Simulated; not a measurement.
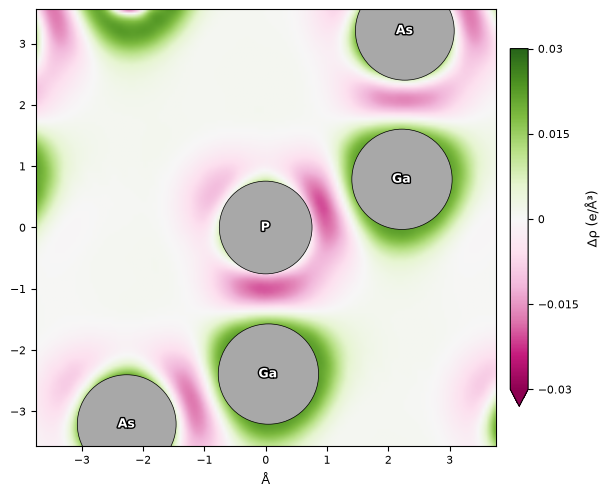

Ga₂AsP. Difference of the valence pseudo-densities of two functionals at the same geometry, on the (101̄) plane of the calculation cell: LDA less PBE0.

Space group R3m; a structure from a database of computed crystals, not necessarily the ambient phase.

Both computed with an electronic-structure code (plane waves, PAW), on the same k-point mesh. Grey discs cover the atomic cores.

What does the difference map show?

Against PBE0, LDA gives more density around Ga (+0.013 e/Å³ on average at 1.0 Å from the nucleus), less density around P (−0.009 e/Å³ on average at 0.9 Å from the nucleus) and a change of −0.013 e/Å³ at the midpoint of Ga–P and −0.014 e/Å³ at the midpoint of Ga–As.

Run times: of two timed runs behind this, the shorter took 9.7 s of wall time and the longer 1.9 min, on 2 threads of Intel Xeon Platinum 8488C (Sapphire Rapids). Shared hosts; development build.
